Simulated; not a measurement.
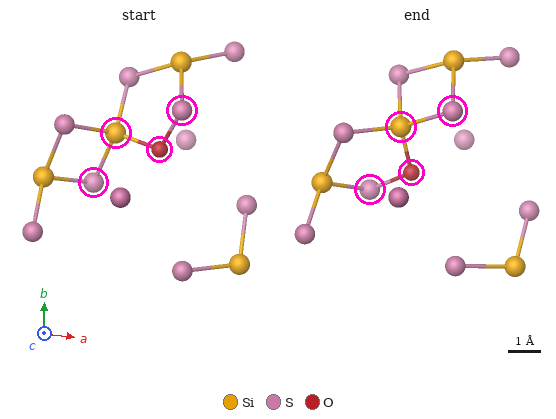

The two relaxed end points of a path for a defect cell of composition Si$_{8}$S$_{16}$O (25 atoms in the cell). A ball-and-stick model of the atoms within 5.0 Å of the middle of the path, seen along the c axis. The atoms that move most are ringed. Bonds to atoms that aren't drawn are left out.

The calculation used DFT PBE, scalar-relativistic, plane waves, PAW.

Set-up: plane-wave cutoff 420 eV; k-point mesh 2 × 2 × 2; Gaussian smearing 0.02 eV; 3 movable images; climbing image.

Start:
```
Si S O
1.0
    -6.36941    0.00000   -5.59267
     6.36941    0.00000   -5.59267
     0.00000  -11.08759    0.00000
Si S O
8 16 1
Direct
  0.12538 0.62515 0.50092
  0.11617 0.13042 0.00338
  0.62524 0.12485 0.49921
  0.64057 0.63158 0.99710
  0.37577 0.87473 0.49996
  0.39100 0.33192 0.98363
  0.87474 0.37539 0.50007
  0.86237 0.89703 0.00311
  0.07519 0.91818 0.10947
  0.09051 0.40876 0.60401
  0.64359 0.44986 0.13203
  0.59231 0.90885 0.60288
  0.40916 0.09027 0.39581
  0.44253 0.54972 0.88466
  0.90899 0.59246 0.39774
  0.88998 0.12423 0.91617
  0.30702 0.13408 0.87423
  0.34035 0.65897 0.39614
  0.84327 0.69669 0.88367
  0.84084 0.16047 0.39509
  0.16096 0.84047 0.60514
  0.19617 0.33873 0.10600
  0.65891 0.34015 0.60369
  0.64504 0.84350 0.10282
  0.55851 0.29140 0.04979
```

End:
```
CELL_PARAMETERS angstrom
-6.36941 0.00000 -5.59267
6.36941 0.00000 -5.59267
0.00000 -11.08759 0.00000
ATOMIC_POSITIONS crystal
Si 0.12485 0.62462 0.49908
Si 0.11842 0.10943 0.00290
Si 0.62515 0.12476 0.50079
Si 0.61958 0.63383 0.99662
Si 0.37461 0.87526 0.49993
Si 0.41808 0.35900 0.01637
Si 0.87527 0.37423 0.50004
Si 0.85297 0.88763 0.99689
S 0.05331 0.90673 0.11633
S 0.09103 0.40965 0.60386
S 0.61592 0.44298 0.12577
S 0.58953 0.90916 0.60491
S 0.40985 0.09109 0.39631
S 0.41127 0.55383 0.89400
S 0.90953 0.58904 0.39486
S 0.90650 0.10496 0.89719
S 0.30014 0.10641 0.86797
S 0.34124 0.65949 0.39599
S 0.83182 0.67481 0.89053
S 0.84115 0.15769 0.39712
S 0.15754 0.84101 0.60226
S 0.20028 0.30747 0.11534
S 0.65973 0.34084 0.60419
S 0.62577 0.86002 0.08383
O 0.45860 0.19149 0.95021
```

> What barrier does the band find between them, and by what path?

The two ends have the same energy, and the highest point, image 2, lies 1.54 eV above the start. The O atom travels furthest, 1.57 Å from end to end, along [−1 −1 −1], on a path that bends up to 0.15 Å away from the straight line. At the highest image its nearest neighbour (Si) is 1.62 Å away, against 1.67 Å at the start, and the surrounding atoms stand up to 0.35 Å off the mean of their end positions. Breaking: O–S (1.70 → 3.06 Å), S–Si (2.12 → 2.78 Å). Forming: O–S (3.06 → 1.70 Å), S–Si (2.78 → 2.12 Å). The band converged in 13 iterations, with a climbing image at the top.

Energies of the converged images:

```
image  path (Å)  E (eV)
    0      0.00   0.000
    1      0.76   0.054
    2      1.52   1.543
    3      2.29   0.054
    4      3.05   0.000
```

The geometry at the top of the path:

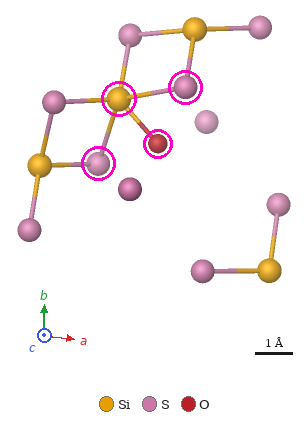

Limits of the set-up: the periodic images lie only 8.5 Å apart, so the values are limited by the cell's size.

Cost: 9.1 min on 4 threads of Arm Neoverse V1 (shared host), peak memory 2.5 GiB.
